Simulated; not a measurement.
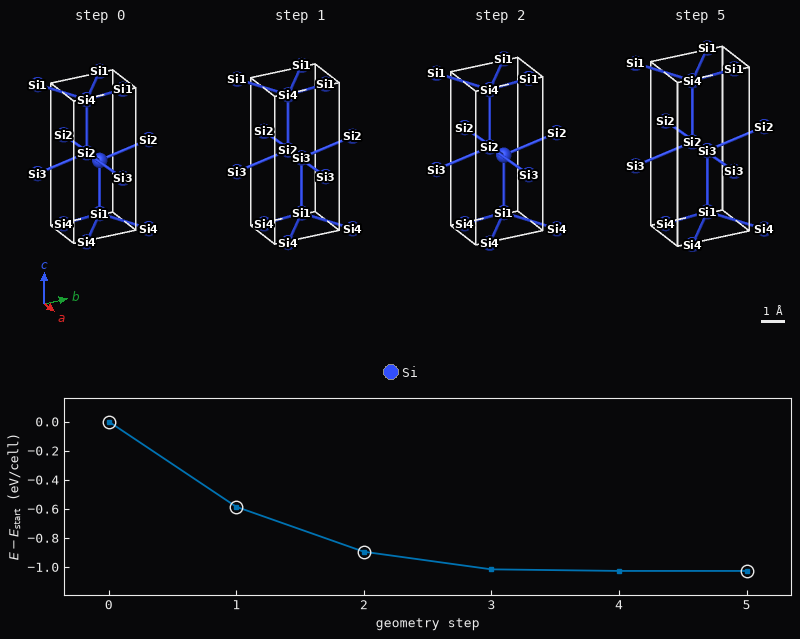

Frames of a relaxation of crystalline Si (set up in P6_3/mmc), marked on the history of the run. A ball-and-stick model of the cell of the calculation, seen slightly off an axis.

Theory: DFT PBE, scalar-relativistic, plane waves, PAW; settings changed.

The input:
```yaml
crystal:
  lattice:
    - [3.8512806261, 0.0, 0.0]
    - [-1.9256403131, 3.3353068593, 0.0]
    - [0.0, 0.0, 6.3650227259]
  atoms:
    - { symbol: Si, position: [0.3333333333, 0.6666666667, 0.0629309404] }
    - { symbol: Si, position: [0.6666666667, 0.3333333333, 0.5629309404] }
    - { symbol: Si, position: [0.3333333333, 0.6666666667, 0.4370690596] }
    - { symbol: Si, position: [0.6666666667, 0.3333333333, 0.9370690596] }
basis:
  ecutwfc: 420
kpoints:
  mp_grid: { grid: [12, 12, 6] }
hamiltonian:
  xc: pbe
scf:
  occupations: { method: gaussian, width: 5.0 }
  max_iter: 75
output:
  forces: true
  eigenvalues: true
  stress: true
relax:
  adjacent_minimum: "off"
  f_tol: 0.001
  max_steps: 60
  cell: { stress_tol: 0.01 }
```

Command:
```bash
dft run input.yaml --threads 1 --pin off --max-ram 3072MiB --backend cpu --events-out ev --progress --plain --runs-dir out
```

### Describe the path.

The run was cut off at its time limit before it had confirmed the relaxation, so the last structure need not be the relaxed one. The input was poor on purpose: a smearing of electronvolts. No atom moves by more than 0.005 Å relative to the cell. Cell: a = b 3.851 → 4.462 Å (+15.9 %), c 6.365 → 7.324 Å (+15.1 %). Volume +54.5 %. Among the contacts that change: Si1–Si4 2.363 → 2.737 Å, Si1–Si3 2.381 → 2.738 Å. The space group stays P6_3/mmc (No. 194). Over 5 geometry steps the energy falls by 1.027 eV per cell of the calculation. The largest force component goes from 0.12 to 0.00056 eV/Å. The pressure goes from 13.25 to 0.00 GPa. The run took 64 s on 1 thread of Intel(R) Xeon(R) Platinum 8259CL CPU @ 2.50GHz (Skylake/Cascade Lake), on a shared host, peak memory 0.55 GiB. From step 0 to 1: volume +12.2 %, energy −0.586 eV per cell of the calculation. From step 1 to 2: volume +12.9 %, energy −0.309 eV per cell of the calculation. From step 2 to 5: volume +22.0 %, energy −0.132 eV per cell of the calculation.
